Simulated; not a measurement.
The input:

```
crystal:
  lattice:
    - [6.2388487593, 0.0, 0.0]
    - [0.0, 6.2388487593, 0.0]
    - [0.0, 0.0, 6.2388487593]
  atoms:
    - { symbol: Zn, position: [0.5, 0.5, 0.0] }
    - { symbol: Zn, position: [0.5, 0.0, 0.5] }
    - { symbol: Zn, position: [0.0, 0.5, 0.5] }
    - { symbol: Zn, position: [0.0, 0.0, 0.0] }
    - { symbol: Se, position: [0.1099664771, 0.8900335229, 0.3900335229] }
    - { symbol: Se, position: [0.8900335229, 0.3900335229, 0.1099664771] }
    - { symbol: Se, position: [0.3900335229, 0.1099664771, 0.8900335229] }
    - { symbol: Se, position: [0.6099664771, 0.6099664771, 0.6099664771] }
    - { symbol: Se, position: [0.8900335229, 0.1099664771, 0.6099664771] }
    - { symbol: Se, position: [0.1099664771, 0.6099664771, 0.8900335229] }
    - { symbol: Se, position: [0.6099664771, 0.8900335229, 0.1099664771] }
    - { symbol: Se, position: [0.3900335229, 0.3900335229, 0.3900335229] }
basis:
  ecutwfc: 420
kpoints:
  mp_grid: { grid: [4, 4, 4] }
hamiltonian:
  xc: pbesol
scf:
  occupations: { method: gaussian, width: 0.01 }
  n_extra_bands: 48
output:
  eigenvalues: true
  optics: { e_range: [0, 14], sigma: 0.1, nscf_kmesh: { grid: [8, 8, 8] } }
checkpoint:
  read: start.run
  write: ck
  compress: false
  write_wavefunctions: false
  write_every: 100000
```

Run as:
```bash
dft run input.yaml --threads 4 --pin off --max-ram 12288MiB --backend cpu --events-out ev --progress --plain --runs-dir out
```

What does the optical spectrum look like?

The smallest direct gap is 0.83 eV; Im ε reaches a twentieth of its peak at about 1.1 eV. The most prominent peaks of Im ε lie at 1.5 eV (13), 2.7 eV (14), 4.6 eV (16) and 6.1 eV (13). All three diagonal components agree, so the response is isotropic. It absorbs visible light at this level: direct transitions start below the visible range, in the infrared (semilocal gaps are too small, so the true onset lies higher).

Independent particles: no excitons or local fields.

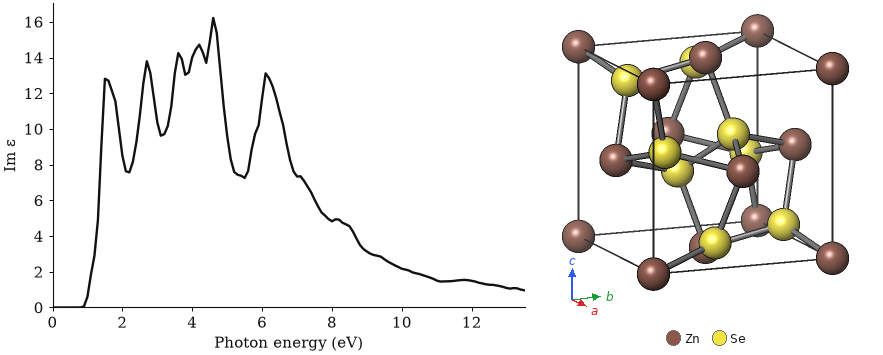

Imaginary part of the dielectric function from interband transitions, 8×8×8 mesh, 0.1 eV broadening. The structure is drawn too.

The PBEsol single point behind this (12 atoms in its input) took 5.5 min of wall time on 4 threads of Arm Neoverse V1, with a peak memory of 4.7 GiB. The host was shared with other jobs. The program was a development build.
